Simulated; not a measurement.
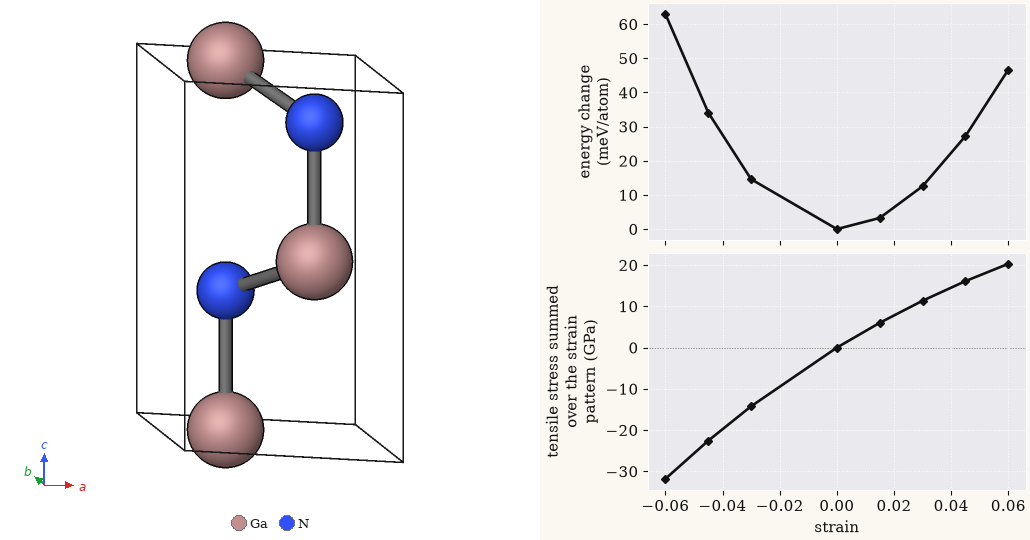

Caption: Energy change and tensile stress summed over the strain pattern against strain for GaN, space group P6_3mc (No. 186). The cell is drawn beside the plot.

The energy rises on both sides of the starting structure, which is therefore the lowest of these points. The energy change is 62.97 meV/atom at strain −0.060 and 46.69 meV/atom at 0.060; the lowest computed point is at strain 0.000 (0.00 meV/atom), and no other minimum shows. The tensile stress summed over the strain pattern rises from −31.8 GPa at strain −0.060 to 20.3 GPa at 0.060, and changes sign near 0.000. The slope of stress against strain at the start, which at zero pressure is the clamped-ion constant C11, is 424 GPa.

Method: homogeneous strain of a crystal along one Voigt pattern with engineering shear, fractional coordinates fixed, by plane-wave density functional theory with PAW datasets, free energies less that of the undisturbed cell; scalar-relativistic. Level: r2SCAN, no spin polarisation.

- wave cutoff: 500 eV
- k mesh: 12×12×6
- occupations: Gaussian
- smearing width: 0.05 eV
- k shift: (0, 0, 0) (mesh steps)
- start: relaxed
- strain pattern: (1, 0, 0, 0, 0, 0) (xx yy zz yz xz xy with engineering shear)

The given structure:
```yaml
crystal:
  lattice:
    - [3.18310, 0.00000, 0.00000]
    - [-1.59155, 2.75664, 0.00000]
    - [0.00000, 0.00000, 5.18360]
  atoms:
    - { symbol: Ga, position: [0.33333, 0.66667, 0.99911] }
    - { symbol: Ga, position: [0.66667, 0.33333, 0.49911] }
    - { symbol: N, position: [0.33333, 0.66667, 0.37589] }
    - { symbol: N, position: [0.66667, 0.33333, 0.87589] }
```

Run times: 8 of the runs behind this (r2SCAN single point; inputs of 4 atoms) took 21 to 45 s of wall time each (median 33 s), on 1 to 2 threads of Arm Neoverse V2 or Intel Xeon at 2.5 GHz (Skylake/Cascade Lake). Launch command of the longest: `dft run input.yaml --threads 1 --pin off --max-ram 2560MiB --backend cpu --events-out ev --progress --plain --runs-dir out`. The hosts were shared with other jobs. The program was a development build.
